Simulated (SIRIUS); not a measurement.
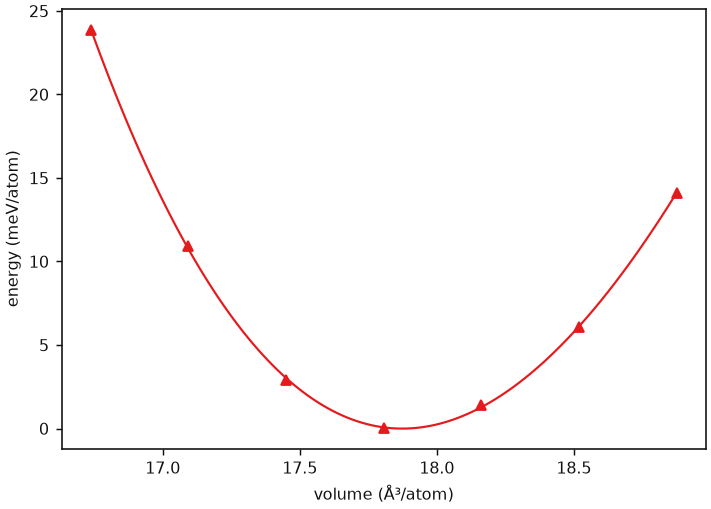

Plotted: energy against volume.

Method: all-electron LAPW DFT, no spin polarisation; energies at scaled volumes of the given cell, shape and fractions fixed, counted from the fit's minimum, third-order Birch-Murnaghan fit (SIRIUS 7.12.0). Level: PBE.

For which of these solids was it computed?
A. SiC, P6_3mc (No. 186)
B. Ag, P6_3/mmc (No. 194)
C. ScF₃, Pm-3m (No. 221)

Answer. B, Ag: energy from 0.01 meV/atom to 23.86 meV/atom, V0 17.87 Å³/atom, B0 91.4 GPa. The others give: ScF₃, energy from 0.03 meV/atom to 49.77 meV/atom, V0 16.76 Å³/atom, B0 89.6 GPa; SiC, energy from 0.06 meV/atom to 45.62 meV/atom, V0 10.52 Å³/atom, B0 213 GPa.

For Ag, limits of the calculation: the atomic fractions, and in a volume scan the shape, are frozen while scaling, which makes layered, chain and framework solids too stiff.

For SiC, limits of the calculation: the atomic fractions, and in a volume scan the shape, are frozen while scaling, which makes layered, chain and framework solids too stiff.

Time and hardware: 3 timed runs behind this (PBE equation of state; inputs of 2 to 4 atoms) took 4.8 to 29 min of wall time each, on 1 to 2 threads of Arm Neoverse V1 or Arm Neoverse V2. The hosts were shared, so the times are rough.
